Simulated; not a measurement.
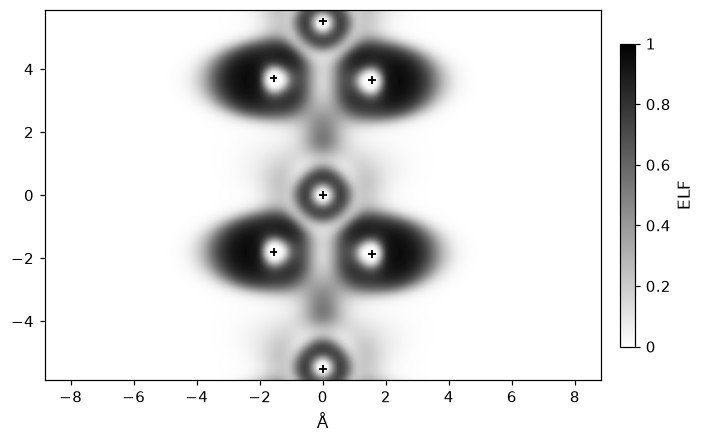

The electron localisation function on a plane through atoms (crosses mark nuclei in the plane).

All numbers below come from DFT PBEsol, scalar-relativistic, plane waves, PAW.

Candidates:
A. WS2, a = 3.18 Å, b = 3.18 Å, c = 16.95 Å, α = 90.00°, β = 90.00°, γ = 120.00°. Space group P1; a cell that goes back to a database of computed crystals (as listed there, or changed since), not necessarily the ambient phase; not relaxed (largest force 0.4 eV/Å).
B. C (slab), a = 2.51 Å, b = 2.51 Å, c = 27.44 Å, α = 90.00°, β = 90.00°, γ = 90.00°. 

> Which candidate gave the map?

Candidate A: WS2 on the (110) plane of the conventional cell, which holds W and S. W–S (2.39 Å): the ELF peaks at about 0.85 in the valence shell of S, 0.8 Å from its nucleus, and is about 0.50 at the midpoint. W–S (2.43 Å): the ELF peaks at about 0.85 in the valence shell of S, 0.8 Å from its nucleus, and is about 0.50 at the midpoint.

Wall-clock times: PBEsol single point (3 atoms), 11 s; PBEsol relaxation (15 atoms), 50 s. They ran on 2 threads of Intel Xeon 6975P-C (Granite Rapids). Each time covers all that its run computed. The hosts were shared with other jobs. The program was a development build.
